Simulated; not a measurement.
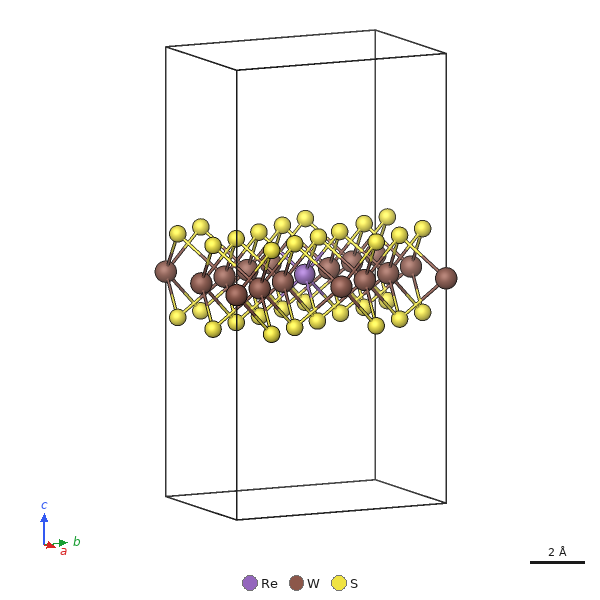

The crystal in a ball-and-stick representation, seen from a general direction. The parallelepiped is the supercell. The host is WS2, in a cell of 36 sites, and the cell carries a charge of -1.

> What imperfection does the supercell contain?

Rhenium on a tungsten site (a substitutional impurity). It is bonded to six S in a trigonal prismatic arrangement at about 2.4 Å. Some metal-metal contacts may not be counted.

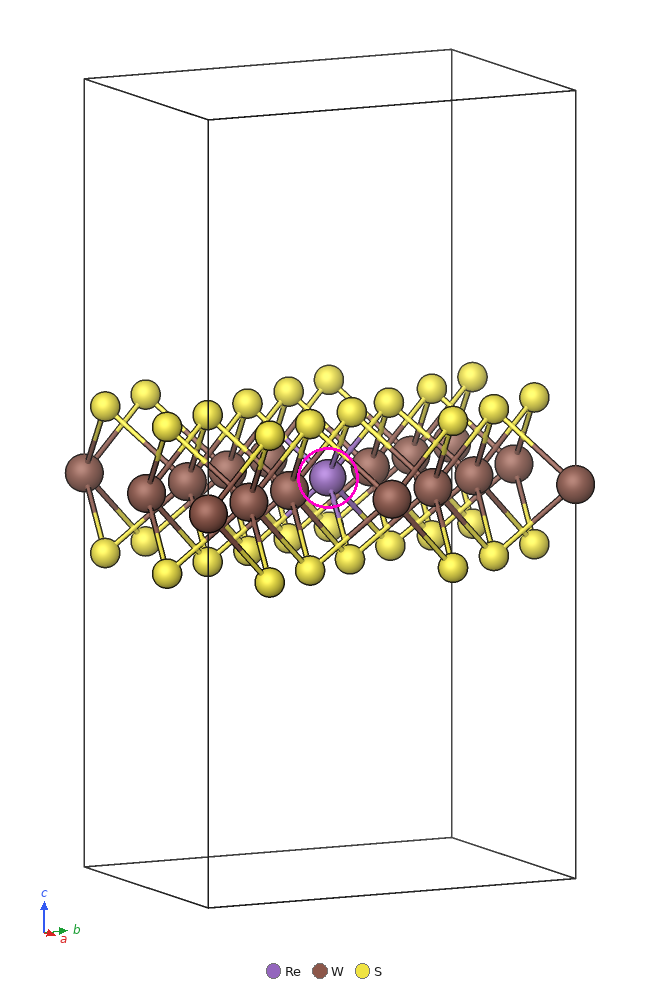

The same cell with a ring at the defect's site.

Source of the structure: a structure listed in the Materials Project, repeated into a supercell with a point defect put in. Earlier steps of the study, as a rule a relaxation of our own, may have changed the cell and positions, so they can lie some per cent off the listed ones. It was set up as input for a calculation with the program.

Run time: the PBE+D3(BJ) relaxation behind this (36 atoms in its input) was stopped at its time limit after 24 min of wall time on 4 threads of Arm Neoverse V2, with a peak memory of 8.2 GiB. The machine was shared, so the time is rough. The program was a development build.
